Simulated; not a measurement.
# BCCD(T)/STO-3G run of CHF3 (trifluoromethane)

What is the energy change on altering one bond length of CHF3 (trifluoromethane) at BCCD(T)/STO-3G? 

Program for the calculation: unnamed code.

55 further runs of the same task are left out: 7 that didn't finish, 48 set aside as unsound or not needed.

**Experimental background.**

Trifluoromethane (CHF₃), free molecule: measured properties

The values refer to the CHF₃ molecule in the gas, except for one set of distances and angles taken in the dense fluid. The rotational constant perpendicular to the symmetry axis is 10348.74 MHz, from a compilation of rotational spectroscopy [11]. Reference works give the electric dipole moment as 1.651 D [10], 1.65 D [9] and 5.51 × 10⁻³⁰ C m [8], which are the same value within rounding.

For the geometry, an earlier gas-phase electron diffraction experiment, quoted in a later paper, gave C–F = 1.3284 ± 0.0031 Å, H–C = 1.091 ± 0.014 Å and an F–C–F angle of 108.58 ± 0.44° [6]. A compiled value of that angle is 108.6° [7].

The later paper itself combined neutron and hard X-ray diffraction on the fluid around its critical point, at tens of bar and between about 25 and 60 °C. It found C–F = 1.327 Å and H–C = 1.088 Å, with nonbonded distances of 2.153 Å for F···F and 1.995 Å for H···F [6]. Both bond lengths agree with the electron diffraction results within the uncertainties of the latter. The angles in the fluid, F–C–F = 108.4° and H–C–F = 111.0°, were not refined directly but derived from the maxima of the distance distributions [6]. The H–C–F angle is about half a degree wider than exact threefold symmetry would allow with that F–C–F angle, so the two are better not imposed together on a rigid model.

The compiled first ionisation energy is 13.86 eV [1]. X-ray photoelectron spectroscopy of the free molecule gives core-level binding energies of 299.1 ± 0.2 eV for C 1s, from work of 1970, and 694.1 ± 0.2 eV for F 1s [5]. The mean static polarisability, obtained from the dielectric constant, is 3.97 × 10⁻⁴⁰ C² m² J⁻¹ [8]; it includes the vibrational (atomic) contribution and is therefore larger than a purely electronic polarisability.

Two compiled standard enthalpies of formation of the gas, −697.51 kJ/mol [2] and −695.4 kJ/mol [4], differ by 2.1 kJ/mol. The CF₃ deformation ν₃ is listed at 697 cm⁻¹ [12], an old value but close to the modern one of roughly 700 cm⁻¹.

The remaining values are doubtful. An older compiled heat of formation, −164.5 kcal/mol [3], is some 7 to 9 kJ/mol less negative than the two above. The atomisation enthalpy from the same work, 444.6 kcal/mol [3], is tied to that heat of formation and is therefore likely to be about 2 kcal/mol too small. Zero-point energy, roughly 16 kcal/mol in this molecule, also lowers the atomisation enthalpy relative to a static electronic calculation. The C–F stretching mode ν₂ is listed at 1117 cm⁻¹ [12], an old value well below the modern one of roughly 1140 cm⁻¹, and is a poor reference for a computed frequency.

Sources

[1] a printed reference work, on gas-phase proton affinities and ionisation energies
[2] a printed reference work, on standard thermodynamic data of inorganic and organic substances
[3] a printed reference work, on atomization energies and formation heats of organic molecules
[4] a printed reference work, on standard thermodynamic properties of carbon compounds
[5] a printed reference work, on core-level binding energies of small gas molecules
[6] "The structure of fluid trifluoromethane and methylfluoride" (2000, arXiv:cond-mat/0006157)
[7] a printed reference work, on bond angles and electron pair repulsion in molecules
[8] a printed reference work, on molecular polarisabilities and hyperpolarisabilities of small molecules
[9] a printed reference work, on gas-phase electric dipole moments of small molecules
[10] a printed reference work, on electric dipole moments of small molecules
[11] a printed reference work, on rotational energy levels of symmetric rotor molecules
[12] a printed reference work, on photoelectron spectra of fluoromethanes and halogenated ethane

The runs below aren't set against these values.

## (1) Starting point

The species is CHF3 (5 atoms), meant as a singlet with charge 0. As SMILES, `FC(F)F`. The shape is that of a GFN2-xTB optimisation.

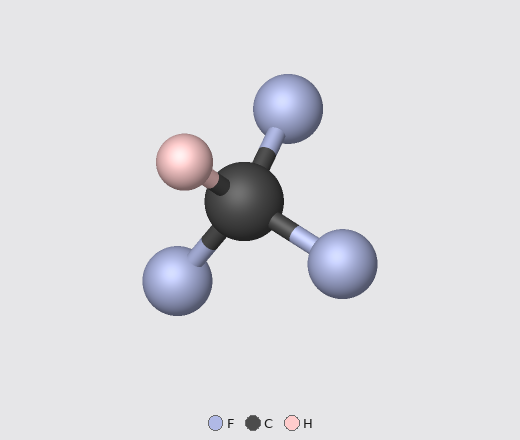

Viewed from a chosen angle; fluorine light blue, carbon dark grey, hydrogen pink.

## (2) A single-point energy at BCCD(T)/STO-3G

File molecule.yaml:

```yaml
crystal:
  periodic: [false, false, false]
  atoms:
    - {symbol: F, position_ang: [-0.667670, -0.332390, 1.075060]}
    - {symbol: C, position_ang: [0.018950, 0.054610, 0.006800]}
    - {symbol: F, position_ang: [1.042420, -0.774930, -0.157420]}
    - {symbol: F, position_ang: [-0.771270, -0.038770, -1.056390]}
    - {symbol: H, position_ang: [0.377570, 1.091490, 0.131950]}
basis:
  gaussian:
    orbitals: STO-3G
correlation:
  method: bccd_t
  frozen_orbitals: {C: 1, F: 1, H: 0}
accuracy: high
scf:
  omitted_lower_state_checks: [cluster_reference, increment]
```

Launch:

```bash
$ dft run molecule.yaml --threads 1 --pin off --max-ram 2610MiB --events-out events.jsonl --progress --plain --runs-dir runs
```

Output (excerpt; [...] marks lines left out):

```text
Warning: RAYON_NUM_THREADS=1 ignored (pool sized by the plan → 1); use --threads N
Functional definition: HF
  name "HF"
[...]
395 factors; integrals over basis functions are off by at most 3.5e-8 eV
[...]
mean field -9036.70361876 eV, -332.0927326918 hartree, gradient 1.3e-8 eV, S^2 0.000000; 0 other end points of the search recorded, 0 dependent functions left out
4 core orbitals not correlated: weight in the atoms' cores, before any rotation towards them, 1.000 or more for the frozen orbitals, at most 0.000 for the correlated occupied ones
reference -9036.70361876 eV, -332.0927326918 hartree; 13, 13 occupied and 4, 4 virtual orbitals, 395 factors
second order -2.56458112 eV of doubles, -0.00000000 eV of singles
cycle   1  -2.99961833 eV  change   -4.4e-1 eV  update   6.2e-2
[...]
cycle  17  -3.22854527 eV  change  -4.4e-10 eV  update   1.6e-9
perturbative correction -0.12487833 eV, -0.0045891939 hartree
Total energy: -9040.05704237 eV, -332.2159687362 hartree
Checks for a lower state left out: cluster_reference, increment
```

It took 0.28 s on 1 thread of Arm Neoverse V1, shared host.

## (3) The distorted shape at the same level

File in.yaml:

```yaml
crystal:
  periodic: [false, false, false]
  atoms:
    - symbol: F
      position_ang: [-0.839304, -0.429128, 1.342092]
    - symbol: C
      position_ang: [0.018950, 0.054610, 0.006800]
    - symbol: F
      position_ang: [1.042420, -0.774930, -0.157420]
    - symbol: F
      position_ang: [-0.771270, -0.038770, -1.056390]
    - symbol: H
      position_ang: [0.377570, 1.091490, 0.131950]
basis:
  gaussian:
    orbitals: STO-3G
total_charge: 0
correlation:
  method: bccd_t
  frozen_orbitals: {C: 1, F: 1, H: 0}
accuracy: high
scf:
  omitted_lower_state_checks: [cluster_reference, increment]
```

Launch:

```bash
$ dft run in.yaml --threads 1 --pin off --max-ram 2610MiB --events-out events.jsonl --progress --plain --runs-dir runs
```

Output (excerpt; [...] marks lines left out):

```text
Warning: RAYON_NUM_THREADS=1 ignored (pool sized by the plan → 1); use --threads N
[... 2 set-up lines as earlier in the session ...]
[...]
394 factors; integrals over basis functions are off by at most 5.4e-8 eV
[...]
mean field -9035.33325046 eV, -332.0423725854 hartree, gradient 2.3e-8 eV, S^2 0.000000; 0 other end points of the search recorded, 0 dependent functions left out; unrestricted orbitals would lower it
4 core orbitals not correlated: weight in the atoms' cores, before any rotation towards them, 1.000 or more for the frozen orbitals, at most 0.000 for the correlated occupied ones
reference -9035.33325046 eV, -332.0423725854 hartree; 13, 13 occupied and 4, 4 virtual orbitals, 394 factors
second order -3.05698340 eV of doubles, -0.00000000 eV of singles
cycle   1  -3.63891401 eV  change   -5.8e-1 eV  update   8.0e-2
[...]
cycle  22  -3.99787623 eV  change  -3.5e-10 eV  update  6.8e-10
perturbative correction -0.15356252 eV, -0.0056433184 hartree
Total energy: -9039.48468920 eV, -332.1949351453 hartree
Checks for a lower state left out: cluster_reference, increment
```

Run time: 0.32 s. Hardware: 1 thread of Arm Neoverse V1, shared host.

## (4) Summary of results

Level: BCCD(T)/STO-3G, 4 core orbitals frozen.

| quantity | value |
| --- | --- |
| first shape: total energy | -332.21597 Eh |
| first shape: correlation energy (4 core orbitals frozen) | -123.2 mEh |
| first shape: (T) correction | -4.59 mEh |
| distorted shape: total energy | -332.19494 Eh |
| distorted shape: correlation energy (4 core orbitals frozen) | -152.6 mEh |
| distorted shape: (T) correction | -5.64 mEh |
| energy change with the F1–C2 bond stretched from 1.328 to 1.659 Å | 0.572 eV |

What this shows: With the F1–C2 bond stretched from 1.328 to 1.659 Å the energy rises by 0.57 eV (13.2 kcal/mol). The first shape isn't relaxed at this level, so the change isn't measured from a minimum. The minimal basis adds a large error of its own. The triples (first shape) make up 3.7 % of the correlation energy. The restricted solution (distorted shape) is unstable to spin breaking: an unrestricted one lies lower. The triples (distorted shape) make up 3.7 % of the correlation energy.
